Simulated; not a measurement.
MoS₂: band-structure calculation (part 2 of 2)

The same run, continued: MoS₂ (6 atoms in the cell); DFT r2SCAN, scalar-relativistic, plane waves, PAW, spin-polarised; cutoff 500 eV, 12×12×4 k-mesh, Gaussian smearing of 0.02 eV, collinear spins. The structure derives from a Materials Project entry.

Geometry of the input (Å; fractional positions):
```
3.1492  0.0000  0.0000
-1.5746  2.7273  0.0000
0.0000  0.0000  12.0927
Mo 0.6667  0.3333  0.2499
Mo 0.3333  0.6667  0.7501
S  0.3333  0.6667  0.3794
S  0.6667  0.3333  0.8796
S  0.3333  0.6667  0.1204
S  0.6667  0.3333  0.6206
```

Output, continued
```
--- Per-component energies (eV) ---
  E_band       = -325.209847
  E_kinetic    = 1311.772871
  E_local      = -3754.386477  (includes V_loc(G=0)·N_el)
  E_nonlocal   = 397.113344
  E_hartree    = 1435.286851
  E_xc         = -726.234164
  E_vxc        = -893.276892  (∫ρ·V_xc dr)
  E_paw        = -8871.773891  (= ΣΔE_a)
  E_vpaw       = -308.423805  (= ΣTr[D̂ρ^β])
  E_aug_tail   = 0.000015  (compensation charges beyond the density's cutoff)
  E_vtau       = 51.417525  (kinetic-family band-sum trace: ∫τ·v_τ [+ j·A + Jᵃ·Aᵃ] dr)
  E_ewald      = -3355.122381
  E_core_change = -0.881474  (= ΣΔE_core)
  E_smearing   = -0.000000  (= −TS)
  E_closure    = -0.000000  (closes the sum)
  Σ components = -13564.225306   (vs F -13564.225306, Δ=0.00e0)
--- Forces (eV/Å), atoms counted from 1 ---
  atom   1  Mo     0.00000000    -0.00000000     0.00131648
  atom   2  Mo    -0.00000000     0.00000000    -0.00131648
  atom   3  S      0.00000000    -0.00000000    -0.19724926
  atom   4  S     -0.00000000     0.00000000    -0.19984164
  atom   5  S     -0.00000000    -0.00000000     0.19984164
  atom   6  S     -0.00000000     0.00000000     0.19724926
  max |Σ_I F_I| component: 2.78e-17 eV/Å
--- Stress (GPa, compression-positive) ---
        3.571491       0.000000      -0.000000
        0.000000       3.571491      -0.000000
       -0.000000      -0.000000       1.923307
  P = ⅓ Tr σ = 3.0221 GPa (30.221 kbar)
--- Band table (eV; the first three rows and the last of 138) ---
  k-point 0 ↑: bands = ["-52.1859", "-52.1859", "-25.6046", "-25.6044", "-25.3533", "-25.3533", "-25.3533", "-25.3533", "-4.4823", "-4.1311", "-3.2177", "-2.6474", "4.0020", "5.2575", "7.4882", "7.8622", "7.8622", "7.8810", "7.8810", "9.0042", "9.0042", "9.0684", "9.0684", "10.0536", "10.1496", "11.3704", "13.5931", "13.5931", "13.6298", "13.6298", "13.7135", "13.7135", "13.9429", "13.9429", "17.5162", "17.5715", "20.0429", "20.7035", "20.8225", "21.6902", "21.6902"]
  k-point 1 ↑: bands = ["-52.1859", "-52.1859", "-25.6045", "-25.6044", "-25.3533", "-25.3533", "-25.3533", "-25.3533", "-4.4440", "-4.2033", "-3.1153", "-2.7198", "4.1421", "4.9965", "7.8328", "7.8648", "7.8648", "7.8781", "7.8781", "9.0136", "9.0136", "9.0590", "9.0590", "9.3665", "10.6849", "11.3010", "13.5925", "13.5925", "13.6108", "13.6108", "13.7604", "13.7604", "13.9149", "13.9149", "17.5255", "17.5644", "20.1290", "20.5928", "21.0153", "21.7560", "21.7560"]
  k-point 2 ↑: bands = ["-52.1859", "-52.1859", "-25.6045", "-25.6045", "-25.3533", "-25.3533", "-25.3533", "-25.3533", "-4.3396", "-4.3377", "-2.9059", "-2.9035", "4.5174", "4.5214", "7.8713", "7.8713", "7.8714", "7.8714", "8.5611", "8.5652", "9.0361", "9.0361", "9.0365", "9.0365", "11.0786", "11.0828", "13.5951", "13.5951", "13.5955", "13.5955", "13.8431", "13.8431", "13.8441", "13.8441", "17.5459", "17.5462", "20.3473", "20.3508", "21.5462", "21.5628", "21.9249"]
  k-point 68 ↓: bands = ["-52.1327", "-52.1327", "-25.6847", "-25.6847", "-25.6347", "-25.6347", "-25.5005", "-25.5005", "-1.9599", "-1.9599", "-1.9436", "-1.9436", "4.8341", "4.8352", "5.6413", "5.6413", "6.2879", "6.2894", "6.5791", "6.5791", "7.7292", "7.7292", "8.2226", "8.2226", "10.5695", "10.5703", "12.4968", "12.4968", "13.7339", "13.7375", "14.4127", "14.4127", "15.8429", "15.8429", "18.3485", "18.3517", "19.1715", "19.1715", "20.7364", "20.7364", "22.9398"]
--- Löwdin populations: 6 sites ---
  site symbol       q [e]    m [muB]
     0     Mo     13.6526     0.0000
     1     Mo     13.6526     0.0000
     2      S      6.0729    -0.0000
     3      S      6.0729    -0.0000
     4      S      6.0729    -0.0000
     5      S      6.0729    -0.0000
  spilling = 0.007754 (of n_electrons = 52.000000)
--- Bader charges: 6 sites ---
  site symbol  charge [e]  shift [e]    m [muB]
     0     Mo      1.3003     0.0018     0.0000
     1     Mo      1.3003     0.0018     0.0000
     2      S     -0.6501     0.0009     0.0000
     3      S     -0.6501     0.0009     0.0000
     4      S     -0.6501     0.0009     0.0000
     5      S     -0.6502     0.0009     0.0000
  estimated error of the sums over rays = 7.3e-4 e
```

File bader_charges.tsv
```
# site	symbol	x_ang	y_ang	z_ang	partial_charge_e	electrons	volume_ang3	relative_density_drop	shared_charge_e	partial_wave_shift_e	spin_moment_mub
# quadrature_error_electrons = 7.3e-4
0	Mo	1.5746	0.9091	3.0219	1.30030	40.69970	12.26	-	1.30030	0.00180	0.00000
1	Mo	0.0000	1.8182	9.0707	1.30031	40.69969	12.26	-	1.30031	0.00180	0.00000
2	S	0.0000	1.8182	4.5878	-0.65015	16.65015	19.85	-	-0.65015	0.00090	-0.00001
3	S	1.5746	0.9091	10.6366	-0.65014	16.65014	19.83	-	-0.65014	0.00090	-0.00001
4	S	0.0000	1.8182	1.4561	-0.65015	16.65015	19.83	-	-0.65015	0.00090	-0.00001
5	S	1.5746	0.9091	7.5049	-0.65017	16.65017	19.85	-	-0.65017	0.00090	-0.00001
```

File populations.tsv
```
# site	symbol	l	j	q_up	q_dn
# orbitals = lowdin
# n_electrons = 52.000000
# spilling = 0.007754
0	Mo	0_4S	-	0.983165	0.983165
0	Mo	0_5S	-	0.258415	0.258416
0	Mo	1_4P	-	2.996966	2.996966
0	Mo	2_4D	-	2.587771	2.587768
1	Mo	0_4S	-	0.983165	0.983165
1	Mo	0_5S	-	0.258415	0.258416
1	Mo	1_4P	-	2.996966	2.996966
1	Mo	2_4D	-	2.587771	2.587768
2	S	0_3S	-	0.881971	0.881971
2	S	1_3P	-	2.154474	2.154476
3	S	0_3S	-	0.881976	0.881976
3	S	1_3P	-	2.154458	2.154459
4	S	0_3S	-	0.881976	0.881976
4	S	1_3P	-	2.154458	2.154459
5	S	0_3S	-	0.881971	0.881971
5	S	1_3P	-	2.154474	2.154476
```

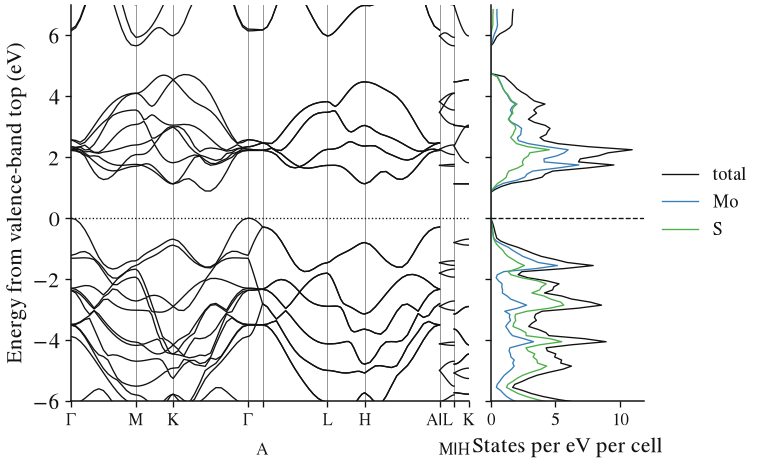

Fig. 1: Band structure along Γ–M–K–Γ–A–L–H–A|L–M|H–K and density of states (projected on Löwdin-orthogonalised atomic shells), with energies from the valence-band top. There is a gap of 0.89 eV on this path, indirect, from Γ to between K and Γ.

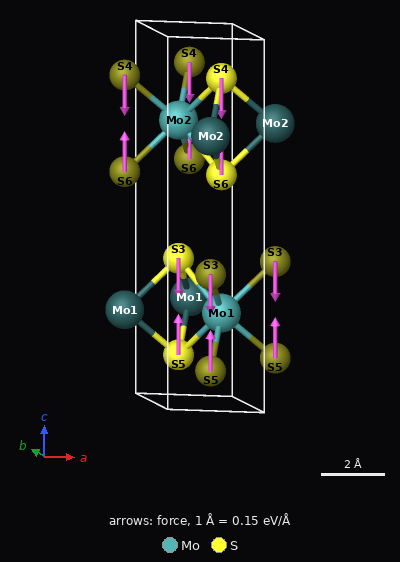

Fig. 2: Forces on the atoms as pink arrows (ball-and-stick view of the cell of the calculation, seen slightly off an axis; neighbours outside the cell are drawn fainter; atoms are numbered from 1 in the order of the input); the smallest are left out. The largest act on all 4 S atoms (0.20 eV/Å). The geometry is not a stationary point of this energy.

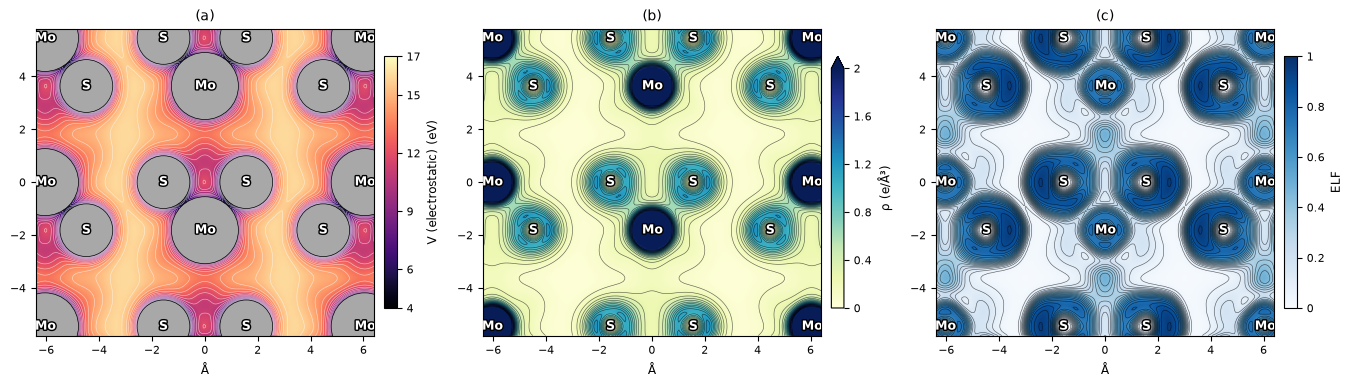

Fig. 3: (a) electrostatic potential (local pseudopotential plus Hartree) felt by an electron; (b) valence electron density; (c) ELF on the (110) plane of the conventional cell. Grey discs, where drawn, cover atomic cores. The plane passes through Mo and S nuclei. Mo–S (2.40 Å): ρ at the midpoint is about 0.62 e/Å³; the ELF is about 0.45 at the midpoint. Away from the nuclei the density in this plane falls to 0.02 e/Å³ at its lowest. The strong features right at Mo lie inside the PAW spheres (semicore, d or f shells) and say nothing about bonding. Outside the cores the potential energy rises away from the atoms and is highest about 2.3 Å from the nearest atoms; outside the discs it spans about 12 eV, and its zero is arbitrary. The fields are those of the smooth PAW valence density.

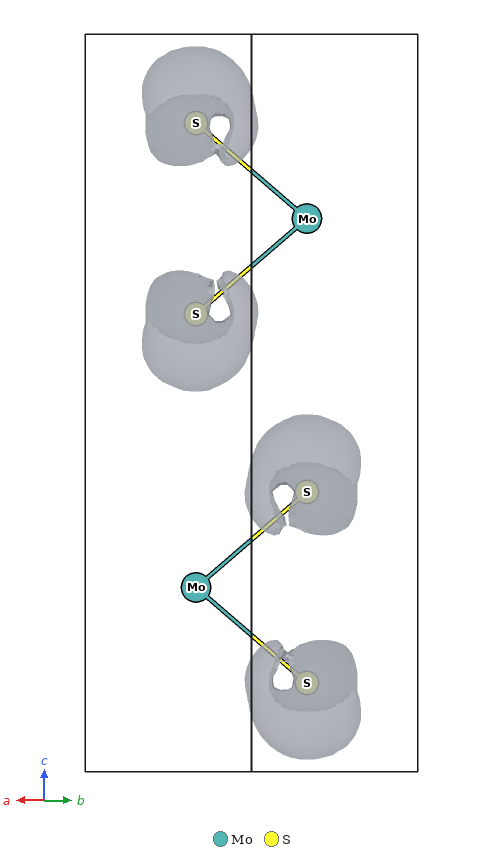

Fig. 4: Isosurface of the ELF at 0.8 (grey), seen along [110]. Core shells and regions of very low density are left out. Sticks mark near contacts. The outline is the cell set on symmetry axes. Values along some short contacts: Mo–S (2.40 Å): the ELF is about 0.45 at the midpoint.

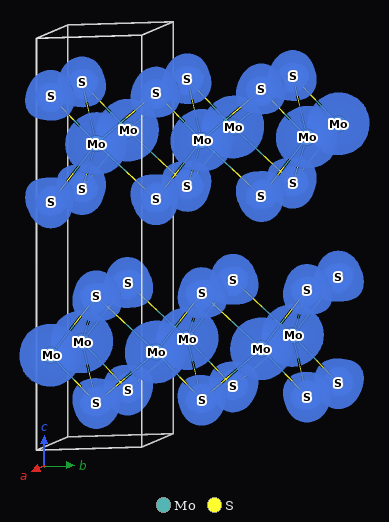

Fig. 5: Isosurface of the valence electron density at 1 e/Å³ (blue), seen slightly off an axis. Sticks mark near contacts. The outline is the cell set on symmetry axes. At this value the density breaks into separate islands; it holds about 45 % of the electrons treated as valence (semicore included). It is pinched off along the Mo–S (2.40 Å) contacts. On the grid the lowest density along these lines, outside the cores, is 0.62 e/Å³ (Mo–S, 2.40 Å).

Run time: the r2SCAN single point behind this (6 atoms in its input) took 2.2 min on one thread of AMD EPYC 9R45 (Zen 5). The command was `dft run input.yaml --threads 1 --pin off --max-ram 2560MiB --backend cpu --events-out ev --progress --plain --runs-dir out`. The host was shared, and the program was a development build.
